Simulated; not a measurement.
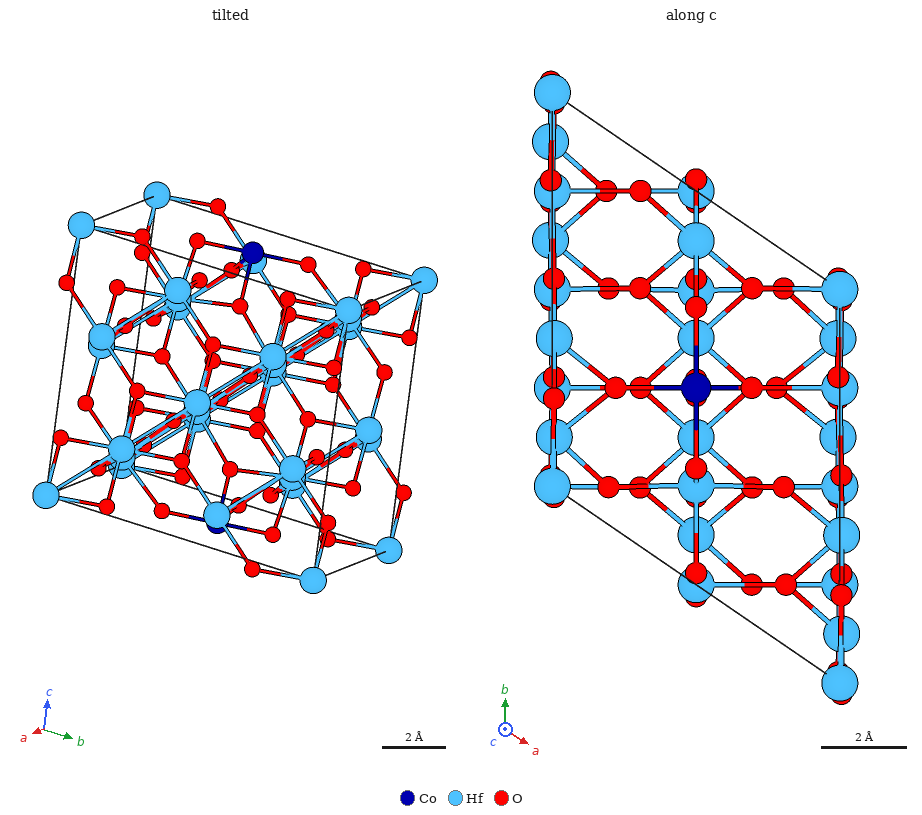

Ball-and-stick representation of a periodic structure, projected slightly off an axis and along the c axis. The simulation cell is outlined; an atom on or near a face, edge or corner is repeated at each equivalent position. Cell: a = 9.374 Å, b = 9.374 Å, c = 9.374 Å, α = 93.56°, β = 117.97°, γ = 117.97°.

- Formula: Hf$_{15}$CoO$_{32}$.
- Its lattice is face-centred orthorhombic, its space group Fmmm (No. 69).
- The cell comprises 1 formula unit: 15 Hf, 1 Co, 32 O.

Its origin is a structure listed in the Materials Project, repeated into a supercell with a point defect put in. The atoms were relaxed in a fixed cell with the program, DFT PBEsol, scalar-relativistic, plane waves, PAW.

Timing: the PBEsol relaxation behind this (48 atoms in its input) took 1.8 min on 4 threads of AMD EPYC 7B13 (Zen 3), with a peak memory of 3.8 GiB. The host was shared, so the time is rough. The program was a development build.
